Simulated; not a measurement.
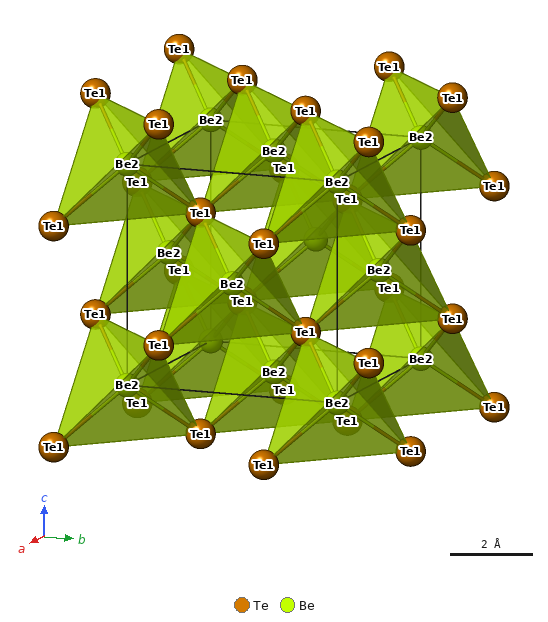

Fig. 1: The structure (polyhedral view of the cell 4 times as large as that of the calculation, set on its symmetry axes, seen slightly off an axis; polyhedra are completed across the faces of the cell; atoms are numbered from 1 in the order of the input).

# Two runs on BeTe

System: BeTe (2 atoms in the cell).
Method of run A: Kohn-Sham DFT of a periodic cell, PBE, all-electron LAPW, scalar-relativistic, no spin polarisation.

The structure derives from an entry of the Crystallography Open Database. Text and figures count atoms from 1; the logs count them from 0 in places.

Input, run A:
```yaml
crystal:
  lattice:
    - [0.0, 2.77, 2.77]
    - [2.77, 0.0, 2.77]
    - [2.77, 2.77, 0.0]
  atoms:
    - { symbol: Te, position: [0.75, 0.75, 0.75] }
    - { symbol: Be, position: [0.0, 0.0, 0.0] }
kpoints:
  mp_grid: { grid: [4, 4, 4] }
scf:
  occupations: { method: fermi_dirac, width: 0.06 }
hamiltonian:
  xc: pbe
  pseudopotentials: { kind: all_electron, lapw: { basis_error: 0.002 } }
output:
  forces: true
  stress: true
  eigenvalues: true
```

Command:
```bash
dft run input.yaml --threads 1 --pin off --max-ram 3072MiB --backend cpu --events-out ev --progress --plain --runs-dir out
```

Hardware: 1 thread of Arm Neoverse V1, 24 GiB of memory available, shared host.

Output, shortened to warnings, some set-up lines, iterations and results (run A):
```
Basis set: ecut = 205.48408302997947 eV, 283 PW (Γ), exchange–correlation at level 2
Symmetry: 24 space group operations
k-points: 8 of 64 (time reversal used)
Initial density: superposition of atomic densities (chi_scale 0.1, normalization cell, long waves kept (reshape's long-wave potential 0.00 eV rms))
[...]
SCF iter   1: F=—  HF=-185287.030695 eV  |F-HF|=—  |Δ(HF+E_count)|=         —  Δρ=2.93e-2  dr2=5.30e-1  ethr=1.89e-3  ⟨swp⟩=2.0  Hψ=1034  notcnv=0
SCF iter   2: F=—  HF=-185286.885614 eV  |F-HF|=—  |Δ(HF+E_count)|=   1.45e-1  Δρ=1.09e-2  dr2=6.36e-2  ethr=1.89e-3  ⟨swp⟩=3.0  Hψ=448  notcnv=0
SCF iter   3: F=—  HF=-185286.879089 eV  |F-HF|=—  |Δ(HF+E_count)|=   6.52e-3  Δρ=2.29e-3  dr2=2.25e-3  ethr=8.11e-6  ⟨swp⟩=2.0  Hψ=719  notcnv=0
SCF iter   4: F=—  HF=-185286.879119 eV  |F-HF|=—  |Δ(HF+E_count)|=         —  Δρ=5.91e-4  dr2=1.93e-4  ethr=8.04e-6  ⟨swp⟩=3.0  Hψ=419  notcnv=0
SCF iter   5: F=—  HF=-185286.879193 eV  |F-HF|=—  |Δ(HF+E_count)|=   7.35e-5  Δρ=1.18e-4  dr2=5.62e-6  ethr=6.88e-7  ⟨swp⟩=2.1  Hψ=401  notcnv=0
SCF iter   6: F=-185286.879202 eV  HF=-185286.879202 eV  |F-HF|=1.57e-7  |Δ(HF+E_count)|=   9.53e-6  Δρ=1.20e-5  dr2=4.24e-8  ethr=2.01e-8  ⟨swp⟩=3.0  Hψ=425  notcnv=0
SCF 1 converged in 6 iterations: F = -185286.879202 eV  dr2 = 4.24e-8
SCF converged after 6 iterations
Free energy (F): -185286.879202 eV
Harris-Foulkes:  -185286.879202 eV  (|F-HF|=1.57e-7)
Internal energy: -185286.879202 eV  (E = F + TS)
E sigma→0 (E₀):  -185286.879202 eV
Entropy (-TS):   -0.000000 eV (-0.000 meV/atom)
Fermi energy:    10.737445 eV
--- Per-component energies (eV) ---
  E_band       = -1301.157101
  E_kinetic    = 195658.438317
  E_xc         = -4871.029259
  E_electrostatic = -376074.288261  (all electrons and nuclei)
  E_smearing   = -0.000000  (= −TS)
  E_closure    = 0.000000  (closes the sum)
  E_atoms      = -185279.416502  (free atoms, spherical and without spin; not in F)
  Σ components = -185286.879202   (vs F -185286.879202, Δ=0.00e0)
  Basis errors (estimates in eV, not in F): energy 1.1e-3 per atom: plane waves 1.0e-3 (5.8e-4 summed), levels above the bands 3.3e-55, relativity 1.3e-8, radial functions 6.7e-5, core shells 1.3e-9; eigenvalues (radial functions only) 4.0e-6; not estimated: angular momenta, meshes, grids; target …
--- Forces (eV/Å), atoms counted from 1 ---
  atom   1  Te     0.00000000    -0.00000000     0.00000000
  atom   2  Be    -0.00000000     0.00000000    -0.00000000
  max |Σ_I F_I| component: 6.25e-17 eV/Å
--- Stress (GPa, compression-positive) ---
        4.790557       0.000000      -0.000000
        0.000000       4.790557       0.000000
       -0.000000       0.000000       4.790557
  P = ⅓ Tr σ = 4.7906 GPa (47.906 kbar)
```

For run B the input was changed thus:
```diff
-  mp_grid: { grid: [4, 4, 4] }
+  mp_grid: { grid: [6, 6, 6] }
-  occupations: { method: fermi_dirac, width: 0.06 }
+  occupations: { method: fermi_dirac, width: 0.02 }
```

What does this change do to the results?

The free energy of run B is 39.2 meV per atom lower, the joint effect of these numerical settings. The pressure goes from 4.79 to 4.33 GPa. The number of SCF iterations is the same. The irreducible k-points go from 8 to 16.

Output, shortened to warnings, some set-up lines, iterations and results (run B):
```
Basis set: ecut = 205.484083029609 eV, 283 PW (Γ), exchange–correlation at level 2
Symmetry: 24 space group operations
k-points: 16 of 216 (time reversal used)
Initial density: superposition of atomic densities (chi_scale 0.1, normalization cell, long waves kept (reshape's long-wave potential 0.00 eV rms))
[...]
SCF iter   1: F=—  HF=-185287.107445 eV  |F-HF|=—  |Δ(HF+E_count)|=         —  Δρ=2.88e-2  dr2=5.14e-1  ethr=1.83e-3  ⟨swp⟩=2.0  Hψ=2073  notcnv=0
SCF iter   2: F=—  HF=-185286.964026 eV  |F-HF|=—  |Δ(HF+E_count)|=   1.43e-1  Δρ=1.06e-2  dr2=5.97e-2  ethr=1.83e-3  ⟨swp⟩=3.0  Hψ=907  notcnv=0
SCF iter   3: F=—  HF=-185286.957549 eV  |F-HF|=—  |Δ(HF+E_count)|=   6.48e-3  Δρ=2.33e-3  dr2=2.26e-3  ethr=8.14e-6  ⟨swp⟩=2.0  Hψ=1451  notcnv=0
SCF iter   4: F=—  HF=-185286.957579 eV  |F-HF|=—  |Δ(HF+E_count)|=         —  Δρ=5.85e-4  dr2=1.85e-4  ethr=8.08e-6  ⟨swp⟩=3.0  Hψ=899  notcnv=0
SCF iter   5: F=—  HF=-185286.957645 eV  |F-HF|=—  |Δ(HF+E_count)|=   6.56e-5  Δρ=1.14e-4  dr2=5.07e-6  ethr=6.62e-7  ⟨swp⟩=2.0  Hψ=800  notcnv=0
SCF iter   6: F=-185286.957654 eV  HF=-185286.957653 eV  |F-HF|=1.30e-7  |Δ(HF+E_count)|=   8.33e-6  Δρ=1.13e-5  dr2=3.67e-8  ethr=1.81e-8  ⟨swp⟩=3.0  Hψ=851  notcnv=0
SCF 1 converged in 6 iterations: F = -185286.957654 eV  dr2 = 3.67e-8
SCF converged after 6 iterations
Free energy (F): -185286.957654 eV
Harris-Foulkes:  -185286.957653 eV  (|F-HF|=1.30e-7)
Internal energy: -185286.957654 eV  (E = F + TS)
E sigma→0 (E₀):  -185286.957654 eV
Fermi energy:    10.722070 eV
--- Per-component energies (eV) ---
  E_band       = -1302.194846
  E_kinetic    = 195658.159569
  E_xc         = -4870.962546
  E_electrostatic = -376074.154677  (all electrons and nuclei)
  E_smearing   = -0.000000  (= −TS)
  E_closure    = 0.000000  (closes the sum)
  E_atoms      = -185279.416502  (free atoms, spherical and without spin; not in F)
  Σ components = -185286.957654   (vs F -185286.957654, Δ=0.00e0)
  Basis errors (estimates in eV, not in F): energy 1.1e-3 per atom: plane waves 9.7e-4 (5.6e-4 summed), levels above the bands 9.9e-156, relativity 1.4e-8, radial functions 8.8e-5, core shells 1.9e-9; eigenvalues (radial functions only) 4.0e-6; not estimated: angular momenta, meshes, grids; target …
--- Forces (eV/Å), atoms counted from 1 ---
  atom   1  Te     0.00000000     0.00000000    -0.00000000
  atom   2  Be    -0.00000000     0.00000000     0.00000000
  max |Σ_I F_I| component: 5.78e-17 eV/Å
--- Stress (GPa, compression-positive) ---
        4.327329       0.000000      -0.000000
        0.000000       4.327329       0.000000
       -0.000000       0.000000       4.327329
  P = ⅓ Tr σ = 4.3273 GPa (43.273 kbar)
```

The two runs side by side:

| quantity | run A | run B |
| --- | --- | --- |
| outcome | converged | converged |
| free energy per atom (eV) | −92643.4396 | −92643.4788 |
| gap on the mesh (eV) | 1.85 | 1.86 |
| pressure (GPa) | 4.79 | 4.33 |
| largest force (eV/Å) | 0.000 | 0.000 |
| SCF iterations | 6 | 6 |
| irreducible k-points | 8 | 16 |
| plane waves at Γ | 283 | 283 |

Time and hardware: of two timed runs behind this (PBE single point; inputs of 2 atoms), the shorter took 2.2 s of wall time and the longer 3.4 s, on one thread of Arm Neoverse V1 or Intel Xeon Platinum 8488C (Sapphire Rapids). The machines were shared, so the times are rough. The program was a development build.
